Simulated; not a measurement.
## Run report: TiCo, single-point calculation (part 1 of 2)

The run: single-point calculation of TiCo (P4/mmm, 2 atoms in the cell). Method and program: DFT, LDA, PAW with the program's default frozen-core files, scalar-relativistic, spin-polarised.

The structure derives from a Materials Project entry. It belongs to a series of runs on one base structure; here: stretched by +4 % along [0.0, 0.0, 1.0] at fixed volume; collinear moments without spin-orbit coupling, PAW files. Figures and captions count atoms from 1; the log counts them from 0 in places.

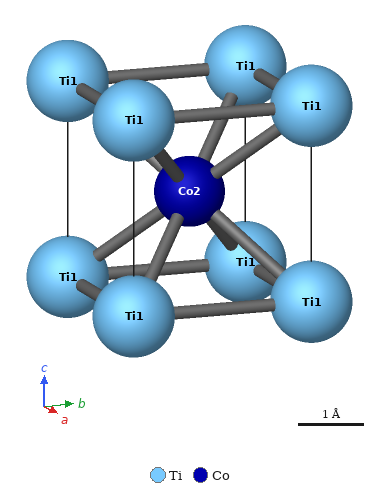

Figure 1. The input geometry (ball-and-stick view of the cell of the calculation, seen slightly off an axis; atoms are numbered from 1 in the order of the input).

Input file:
```yaml
crystal:
  lattice:
    - [2.9281227323, 0.0, 0.0]
    - [0.0, 2.9281227323, 0.0]
    - [0.0, 0.0, 3.1055554296]
  atoms:
    - { symbol: Ti, position: [0.0, 0.0, 0.0], spin: -1.0 }
    - { symbol: Co, position: [0.5, 0.5, 0.5], spin: 2.0 }
magnetization:
  spin_polarized: true
kpoints:
  mp_grid: { grid: [12, 12, 11] }
scf:
  occupations: { method: fermi_dirac, width: 0.05 }
  lower_state_search: "off"
hamiltonian:
  xc: lda
  pseudopotentials: { kind: paw }
output:
  forces: true
  stress: true
  eigenvalues: true
  write_density: true
  write_potential: true
  elf: true
  volumetric_format: npy
```

Hardware: 2 threads of Arm Neoverse V2, 24 GiB of memory available, shared host.

Command:
```bash
dft run input.yaml --threads 2 --pin off --max-ram 4096MiB --backend cpu --events-out ev --progress --plain --runs-dir out
```

Log:
```
Engine: dft, aarch64-unknown-linux-gnu
Pseudopotentials: kind: paw
Pseudopotential: Ti, paw, valence charge 12, recommended cutoff 420 eV (normal), Ti.paw
Pseudopotential: Co, paw, valence charge 17, recommended cutoff 420 eV (normal), Co.paw
Functional definition: SPW92
  exchange = slater_x
  correlation = pw_c
Crystal: 2 atoms, lattice volume = 26.627 Å³
Basis set: ecut = 420 eV, 503 PW (Γ)
Bands: 20, of which v1, the nominal top of the filled ones, is band 15 counted from 1 (14 counted from 0)
Symmetry: 16 space group operations
Space group: P4/mmm (ITA 123), of the structure as read, at distance tolerance 3.0e-5 Å
Magnetic group: BNS 123.339 (UNI 999), of the structure as read, at distance tolerance 3.0e-5 Å
k-points: 168 of 1584
Non-local potential: Ti, projectors of the file, l = 0: 3, l = 1: 2, l = 2: 3, l = 3: 1
Non-local potential: Co, projectors of the file, l = 0: 3, l = 1: 2, l = 2: 3, l = 3: 1
PAW form: soft (Blöchl's): semilocal exchange-correlation on the pseudo side does not see the compensation charge
PAW frozen core: Ti, regenerated for the run's functional, and the local potential with it (the file was generated under x = pbe(κ = 0.804, μ = 0.2195149727645171), c = pbe(β = 0.06672455060314922))
PAW frozen core: Co, regenerated for the run's functional, and the local potential with it (the file was generated under x = pbe(κ = 0.804, μ = 0.2195149727645171), c = pbe(β = 0.06672455060314922))
PAW one-centre angular grid: Ti, 590 points (default); XC on 64 Gauss nodes
PAW one-centre angular grid: Co, 590 points (default); XC on 64 Gauss nodes
Initial density: superposition of atomic densities (chi_scale 0.1, normalization cell)
Starting moments: Σ|m| = 3 μB on 2 of 2 sites
Initial wavefunctions: pseudopotential atomic-orbital guess
Functional: x = slater, c = lda
```

Timing: the run behind this (2 atoms in its input) took 15 s of wall time on 2 threads of Arm Neoverse V2. The machine was shared, so the time is rough. The program was a development build.
